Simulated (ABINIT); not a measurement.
# Positron calculation, with input and output: PbTe (part 2 of 2)

The same run, continued: PbTe (Fm-3m, 2 atoms in the cell); Kohn-Sham DFT of a periodic cell, PBE, JTH PAW PBE v2.0, no spin polarisation (ABINIT 10.8.3); cutoff 598.65 eV, 5×5×5 k-mesh, fermi-dirac of 0.05 eV. The structure derives from an entry of the Crystallography Open Database. The run did not end well.

Geometry of the input (Å; fractional positions):
```
0.0000  3.2843  3.2843
3.2843  0.0000  3.2843
3.2843  3.2843  0.0000
Pb 0.0000  0.0000  0.0000
Te 0.5000  0.5000  0.5000
```

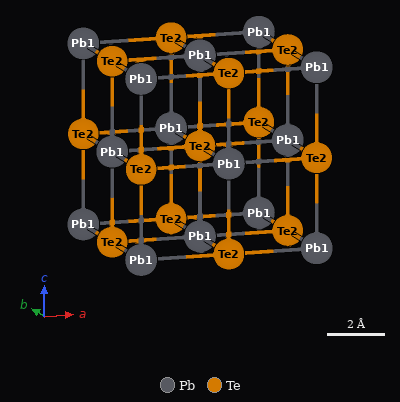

*The structure (ball-and-stick view of the cell 4 times as large as that of the calculation, set on its symmetry axes, seen slightly off an axis; atoms are numbered from 1 in the order of the input).*

### Log, continued
```
 cartesian forces (eV/Angstrom) at end:
    1     -0.00000000000000    -0.00000000000000    -0.00000000000000
    2     -0.00000000000000    -0.00000000000000    -0.00000000000000
 frms,max,avg= 0.0000000E+00 0.0000000E+00   0.000E+00  0.000E+00  0.000E+00 e/A
 length scales=  8.777279596100  8.777279596100  8.777279596100 bohr
              =  4.644736332829  4.644736332829  4.644736332829 angstroms
 Fermi (or HOMO) energy (hartree) =  -0.02527   Average Vxc (hartree)=  -0.32329
 Eigenvalues (hartree) for nkpt=  10  k points:
 kpt#   1, nband= 14, wtk=  0.00800, kpt=  0.0000  0.0000  0.0000 (reduced coord)
  -0.65573   -0.65573   -0.65566   -0.65566   -0.65566   -0.47124   -0.25437   -0.08661
  -0.08661   -0.08661    0.10601    0.10601    0.10601    0.17548
      occupation numbers for kpt#   1
   2.00000    2.00000    2.00000    2.00000    2.00000    2.00000    2.00000    2.00000
   2.00000    2.00000    0.00000    0.00000    0.00000    0.00000
 prteigrs : prtvol=0 or 1, do not print more k-points.

--- !EnergyTerms
iteration_state     : {dtset: 1, }
comment             : Components of total free energy in Hartree
kinetic             :  7.40845249642021E+00
hartree             :  2.25587839398733E+01
xc                  : -6.54523490263793E+00
Ewald energy        : -5.02202676325788E+01
psp_core            :  5.59277436869997E+00
local_psp           : -6.94138212491275E+01
PAW spherical_terms :  2.10642875933683E+01
internal            : -6.95550253859824E+01
'-kT*entropy'       : -3.97026417946934E-08
total_energy        : -6.95550254256851E+01
total_energy_eV     : -1.89268866220735E+03
...

--- !EnergyTermsDC
iteration_state     : {dtset: 1, }
comment             : '"Double-counting" decomposition of free energy'
band_energy         : -8.71112734888907E+00
Ewald energy        : -5.02202676325788E+01
psp_core            :  5.59277436869997E+00
xc_dc               : -2.34417084716762E+01
PAW spherical_terms :  7.22530395361452E+00
internal            : -6.95550251308296E+01
'-kT*entropy'       : -3.97026417946934E-08
total_energy_dc     : -6.95550251705322E+01
total_energy_dc_eV  : -1.89268865526428E+03
...

--- !EnergyTermsWithPAWCore
iteration_state     : {dtset: 1, }
comment             : 'Components of total free energy, including PAW core contributions'
Total energy        : -2.76766642959942E+04
Total energy DC     : -2.76766642957390E+04
Total energy (eV)   : -7.53120402158649E+05
Total energy DC (eV): -7.53120402151706E+05
...

 Cartesian components of stress tensor (hartree/bohr^3)
  sigma(1 1)=  6.91093306E-08  sigma(3 2)=  0.00000000E+00
  sigma(2 2)=  6.91093306E-08  sigma(3 1)=  0.00000000E+00
  sigma(3 3)=  6.91093306E-08  sigma(2 1)=  0.00000000E+00

-Cartesian components of stress tensor (GPa)         [Pressure= -2.0333E-03 GPa]
- sigma(1 1)=  2.03326670E-03  sigma(3 2)=  0.00000000E+00
- sigma(2 2)=  2.03326670E-03  sigma(3 1)=  0.00000000E+00
- sigma(3 3)=  2.03326670E-03  sigma(2 1)=  0.00000000E+00

================================================================================
== DATASET  2 ==================================================================

--- !DatasetInfo
iteration_state: {dtset: 2, }
dimensions: {natom: 2, nkpt: 1, mband: 1, nsppol: 1, nspinor: 1, nspden: 1, mpw: 1199, }
cutoff_energies: {ecut:  22.0, pawecutdg:  44.0, }
electrons: {nelect:   1.00000000E+00, charge:   0.00000000E+00, occopt:   2.00000000E+00, tsmear:   1.00000000E-02, }
meta: {optdriver: 0, ionmov: 0, optcell: 0, iscf: 17, paral_kgb: 0, }
...

 mkfilename : getden/=0, take file _DEN from output of DATASET   1.

 Exchange-correlation functional for the present dataset will be:
  GGA: Perdew-Burke-Ernzerhof functional - ixc=11
  J.P.Perdew, K.Burke, M.Ernzerhof, PRL 77, 3865 (1996)

 Real(R)+Recip(G) space primitive vectors, cartesian coordinates (Bohr,Bohr^-1):
 R(1)=  0.0000000  6.2064739  6.2064739  G(1)= -0.0805610  0.0805610  0.0805610
 R(2)=  6.2064739  0.0000000  6.2064739  G(2)=  0.0805610 -0.0805610  0.0805610
 R(3)=  6.2064739  6.2064739  0.0000000  G(3)=  0.0805610  0.0805610 -0.0805610
 Unit cell volume ucvol=  4.7815071E+02 bohr^3
 Angles (23,13,12)=  6.00000000E+01  6.00000000E+01  6.00000000E+01 degrees

 Coarse grid specifications (used for wave-functions):

 getcut: wavevector=  0.0000  0.0000  0.0000  ngfft=  40  40  40
         ecut(hartree)=     22.000   => boxcut(ratio)=   2.15836

 Fine grid specifications (used for densities):

 getcut: wavevector=  0.0000  0.0000  0.0000  ngfft=  54  54  54
         ecut(hartree)=     44.000   => boxcut(ratio)=   2.06106

--- Pseudopotential description ------------------------------------------------
- pspini: atom type   1  psp file is ./Pb.GGA_PBE-JTH.xml
 Pseudopotential format is: paw10
 basis_size (lnmax)=  6 (lmn_size= 18), orbitals=   0   0   1   1   2   2
 Spheres core radius: rc_sph= 2.40264019
 Shapefunction is BESSEL type: shapef(r,l)=aa(1,l)*jl(q(1,l)*r)+aa(2,l)*jl(q(2,l)*r)
 Radius for shape functions =  2.00872932
 Compensation charge density is not taken into account in XC energy/potential

- pspini: atom type   2  psp file is ./Te.GGA_PBE-JTH.xml
 Pseudopotential format is: paw10
 basis_size (lnmax)=  4 (lmn_size=  8), orbitals=   0   0   1   1
 Spheres core radius: rc_sph= 2.31107438
 Shapefunction is SIN type: shapef(r)=[sin(pi*r/rshp)/(pi*r/rshp)]**2
 Radius for shape functions =  2.10488624
 Compensation charge density is not taken into account in XC energy/potential

--------------------------------------------------------------------------------

================================================================================

--- !BeginCycle
iteration_state: {dtset: 2, }
solver: {iscf: 17, nstep: 80, nline: 4, wfoptalg: 10, }
tolerances: {toldfe: 1.00E-09, }
...

     iter   Etot(hartree)      deltaE(h)  residm     nres2
 ETOT  1  -68.899370073019    -6.890E+01 9.402E+01 1.622E-01
 ETOT  2  -69.182981240744    -2.836E-01 5.034E+00 7.006E-02
 ETOT  3  -69.264323234615    -8.134E-02 3.067E-01 2.873E-02
 ETOT  4  -69.328704494644    -6.438E-02 9.378E-01 2.145E-02
 ETOT  5  -69.372634959482    -4.393E-02 3.230E-01 1.542E-02
 ETOT  6  -69.424270583166    -5.164E-02 3.497E-01 2.159E-03
 ETOT  7  -69.452634380937    -2.836E-02 4.711E-01 2.975E-03
 ETOT  8  -69.487912503036    -3.528E-02 1.337E-01 9.075E-03
 ETOT  9  -69.504265436892    -1.635E-02 1.569E-01 2.371E-02
 ETOT 10  -69.526456105022    -2.219E-02 4.862E-02 3.773E-02
[... 60 further cycles ...]
 ETOT 71  -69.786667630079    -7.225E-06 5.439E-05 9.505E-05
 ETOT 72  -69.786674644373    -7.014E-06 1.380E-04 1.068E-04
 ETOT 73  -69.786681561381    -6.917E-06 5.155E-05 1.128E-04
 ETOT 74  -69.786688309005    -6.748E-06 1.318E-04 1.320E-04
 ETOT 75  -69.786694985075    -6.676E-06 4.928E-05 1.272E-05
 ETOT 76  -69.786701525813    -6.541E-06 1.268E-04 2.431E-05
 ETOT 77  -69.786708016863    -6.491E-06 4.752E-05 3.485E-05
 ETOT 78  -69.786714400648    -6.384E-06 1.228E-04 2.225E-05
 ETOT 79  -69.786720752196    -6.352E-06 4.613E-05 4.848E-05
 ETOT 80  -69.786727019516    -6.267E-06 1.197E-04 1.520E-05

 scprqt:  WARNING -
  nstep=   80 was not enough SCF cycles to converge;
  maximum energy difference=  6.267E-06 exceeds toldfe=  1.000E-09

--- !ResultsGS
iteration_state: {dtset: 2, }
comment   : Summary of ground state results
lattice_vectors:
- [  0.0000000,   6.2064739,   6.2064739, ]
- [  6.2064739,   0.0000000,   6.2064739, ]
- [  6.2064739,   6.2064739,   0.0000000, ]
lattice_lengths: [   8.77728,    8.77728,    8.77728, ]
lattice_angles: [ 60.000,  60.000,  60.000, ] # degrees, (23, 13, 12)
lattice_volume:   4.7815071E+02
convergence: {deltae: -6.267E-06, res2:  1.520E-05, residm:  1.197E-04, diffor:  0.000E+00, }
etotal    :  -6.97867270E+01
entropy   :   0.00000000E+00
fermie    :  -2.31701849E-01
cartesian_stress_tensor: null
pressure_GPa: null
xred      :
- [  0.0000E+00,   0.0000E+00,   0.0000E+00, Pb]
- [  5.0000E-01,   5.0000E-01,   5.0000E-01, Te]
cartesian_forces: null
force_length_stats: {min: null, max: null, mean: null, }
...

 Integrated electronic density in atomic spheres:
 ------------------------------------------------
 Atom  Sphere_radius  Integrated_density
    1        2.40264          0.02196808
    2        2.31107          0.02262100

--------------------------------------------------------------------------------
 Results for electron-positron annihilation:

2 computations of positron lifetime have been performed (with different enhancement factors).

########## Lifetime computation 1

 # Zero-positron density limit of Arponen and Pajanne provided by Boronski & Nieminen
   Ref.: Boronski and R.M. Nieminen, Phys. Rev. B 34, 3820 (1986)
 # Enhancement factor of Boronski & Nieminen
   Ref.: Boronski and R.M. Nieminen, Phys. Rev. B 34, 3820 (1986)

 Positron lifetime                         (ps)   =  2.83046753E+02
 Positron lifetime with IPM for core elec. (ps)   =  2.88041573E+02
 Annihilation rate                         (ns-1) =  3.53298524E+00
 Annihilation rate with IPM for core elec. (ns-1) =  3.47172108E+00

 Annihilation rate core/valence decomposition:
   Core    contribution to ann.rate          (ns-1) =  2.47472511E-01
   Valence contribution to ann.rate          (ns-1) =  3.28551273E+00
   Core    contribution to ann.rate with IPM (ns-1) =  1.62584200E-01
   Valence contribution to ann.rate with IPM (ns-1) =  3.30913688E+00

 Annihilation rate PAW decomposition:
   Plane-wave contribution to ann.rate          (ns-1) =  3.49150531E+00
   Plane-wave valence contribution to ann.rate  (ns-1) =  3.29192025E+00
   On-site core contribution to ann.rate        (ns-1) =  4.78874481E-02
   On-site valence contribution to ann.rate     (ns-1) = -6.40752071E-03
   Plane-wave contribution to ann.rate with IPM (ns-1) =  3.40696663E+00
   Plane-wave core contrb. to ann.rate with IPM (ns-1) =  8.21867205E-02

########## Lifetime computation 2

 # Zero-positron density limit of Arponen and Pajanne provided by Boronski & Nieminen
   Ref.: Boronski and R.M. Nieminen, Phys. Rev. B 34, 3820 (1986)
 # Enhancement factor of Boronski & Nieminen IN THE RPA LIMIT
   Ref.: Boronski and R.M. Nieminen, Phys. Rev. B 34, 3820 (1986)

 Positron lifetime                         (ps)   =  2.41291287E+02
 Positron lifetime with IPM for core elec. (ps)   =  2.44865226E+02
 Annihilation rate                         (ns-1) =  4.14436846E+00
 Annihilation rate with IPM for core elec. (ns-1) =  4.08387918E+00

 Annihilation rate core/valence decomposition:
   Core    contribution to ann.rate          (ns-1) =  2.48787971E-01
   Valence contribution to ann.rate          (ns-1) =  3.89558049E+00
   Core    contribution to ann.rate with IPM (ns-1) =  1.62584200E-01
   Valence contribution to ann.rate with IPM (ns-1) =  3.92129498E+00

 Annihilation rate PAW decomposition:
   Plane-wave contribution to ann.rate          (ns-1) =  4.10314590E+00
   Plane-wave valence contribution to ann.rate  (ns-1) =  3.90204522E+00
   On-site core contribution to ann.rate        (ns-1) =  4.76872893E-02
   On-site valence contribution to ann.rate     (ns-1) = -6.46473184E-03
   Plane-wave contribution to ann.rate with IPM (ns-1) =  4.01942485E+00
   Plane-wave core contrb. to ann.rate with IPM (ns-1) =  8.21867205E-02

      (*) IPM=Independent particle Model

================================================================================

 ----iterations are completed or convergence reached----

 Mean square residual over all n,k,spin=   11.973E-05; max=  11.973E-05
 reduced coordinates (array xred) for    2 atoms
       0.000000000000      0.000000000000      0.000000000000
       0.500000000000      0.500000000000      0.500000000000
 rms dE/dt=  0.0000E+00; max dE/dt=  0.0000E+00; dE/dt below (all hartree)
    1       0.000000000000      0.000000000000      0.000000000000
    2       0.000000000000      0.000000000000      0.000000000000

 cartesian coordinates (angstrom) at end:
    1      0.00000000000000     0.00000000000000     0.00000000000000
    2      3.28432455782938     3.28432455782938     3.28432455782938
 length scales=  8.777279596100  8.777279596100  8.777279596100 bohr
              =  4.644736332829  4.644736332829  4.644736332829 angstroms
 Fermi (or HOMO) energy (hartree) =  -0.23170   Average Vxc (hartree)=  -0.30870
 Eigenvalues (hartree) for nkpt=   1  k points:
 kpt#   1, nband=  1, wtk=  1.00000, kpt=  0.0000  0.0000  0.0000 (reduced coord)
  -0.23170

--- !EnergyTerms
iteration_state     : {dtset: 2, }
comment             : Components of total free energy in Hartree
kinetic             :  9.58656973263858E-02
local_psp           : -4.27572626251317E-01
PAW spherical_terms :  3.37328166462233E-03
positronic          : -3.28333647260312E-01
electronic          : -6.95550251705322E+01
electron_positron_interaction:  9.76047651859806E-02
total_energy        : -6.97857540526065E+01
total_energy_eV     : -1.89896710799251E+03
...

--- !EnergyTermsDC
iteration_state     : {dtset: 2, }
comment             : '"Double-counting" decomposition of free energy'
band_energy         : -2.31701848982931E-01
PAW spherical_terms :  0.00000000000000E+00
electron_positron_dc: -9.76047651864731E-02
positronic          : -3.29306614169400E-01
electronic          : -6.95550251705322E+01
electron_positron_interaction:  9.76047651859806E-02
total_energy_dc     : -6.97867270195156E+01
total_energy_dc_eV  : -1.89899358377088E+03
...

== END DATASET(S) ==============================================================
================================================================================

 -outvars: echo values of variables after computation  --------
            acell      8.7772795961E+00  8.7772795961E+00  8.7772795961E+00 Bohr
           etotal1    -6.9555025171E+01
           etotal2    -6.9786727020E+01
            fcart1    -0.0000000000E+00 -0.0000000000E+00 -0.0000000000E+00
                      -0.0000000000E+00 -0.0000000000E+00 -0.0000000000E+00
            fcart2     9.9999999999E+99  9.9999999999E+99  9.9999999999E+99
                       9.9999999999E+99  9.9999999999E+99  9.9999999999E+99
            rprim      0.0000000000E+00  7.0710678120E-01  7.0710678120E-01
                       7.0710678120E-01  0.0000000000E+00  7.0710678120E-01
                       7.0710678120E-01  7.0710678120E-01  0.0000000000E+00
           strten1     6.9109330597E-08  6.9109330597E-08  6.9109330599E-08
                       0.0000000000E+00  0.0000000000E+00  0.0000000000E+00
           strten2     9.9999999999E+99  9.9999999999E+99  9.9999999999E+99
                       9.9999999999E+99  9.9999999999E+99  9.9999999999E+99
           xangst      0.0000000000E+00  0.0000000000E+00  0.0000000000E+00
                       3.2843245578E+00  3.2843245578E+00  3.2843245578E+00
             xred      0.0000000000E+00  0.0000000000E+00  0.0000000000E+00
                       5.0000000000E-01  5.0000000000E-01  5.0000000000E-01
 Calculation completed.
```

### What the run reported

```json
{"quantity": "outcome", "value": "not converged"}
{"quantity": "space group (tolerance 0.01 Å)", "value": "Fm-3m (225)"}
{"quantity": "electrons treated", "value": "20"}
{"quantity": "free energy", "value": "−1892.6887 eV"}
{"quantity": "positron lifetime (one of the program's estimates)", "value": "241.3 ps"}
{"quantity": "Fermi energy", "value": "−0.688 eV"}
{"quantity": "gap on the k-point mesh", "value": "1.23 eV"}
{"quantity": "pressure", "value": "0.00 GPa"}
{"quantity": "largest force (length of the vector)", "value": "under 0.001 eV/Å"}
{"quantity": "hardware", "value": "1 thread of Arm Neoverse V2, 24 GiB of memory available, shared host"}
{"quantity": "wall time", "value": "16 s"}
{"quantity": "peak memory", "value": "0.12 GiB"}
```

### Diagnosis

The run did not converge. Its last values aren't those of a finished run. Notes on the run: was not enough SCF cycles. Points of doubt noted for this run: PAW basis incomplete for positron.
